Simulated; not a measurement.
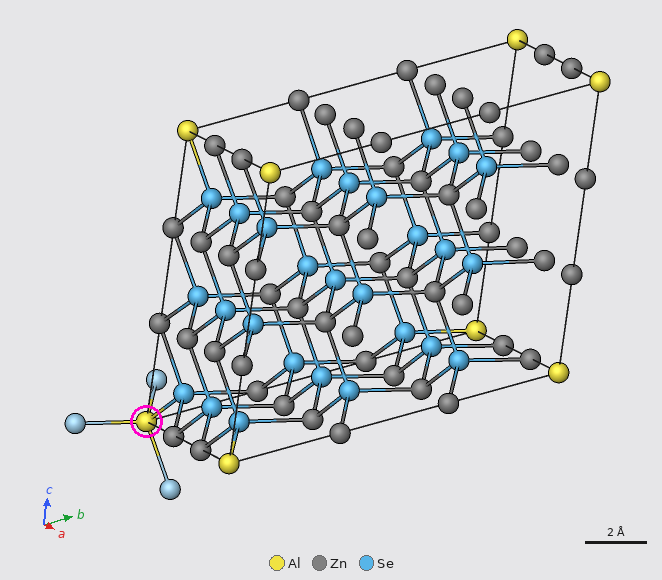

A ball-and-stick rendering, viewed slightly off an axis. One simulation cell is framed, with atoms on its boundary repeated. The neighbours of the ringed atom that lie outside the box are added in fainter colours.

The composition is AlZn26Se27.

What are the neighbours of Zn?

Answer. Four Se in a tetrahedral arrangement at about 2.4 to 2.5 Å.

Give the element and the coordination of the marked atom.

Answer. It is the only aluminium atom in the cell, bonded to four Se in a tetrahedral arrangement at about 2.4 Å.

How far does the bonding extend?

Answer. The bonds build a three-dimensional framework.

It goes back to a structure as deposited in the Crystallography Open Database, repeated into a supercell with a point defect put in. The atoms were relaxed in a fixed cell with DFT, PBE, plane-wave PAW, scalar-relativistic, frozen cores.

Time and hardware: the run behind this (54 atoms in its input) took 4.1 min of wall time on 4 threads of Intel Xeon Platinum 8259CL (Skylake/Cascade Lake), with a peak memory of 5.5 GiB. The host was shared, and the program was a development build.
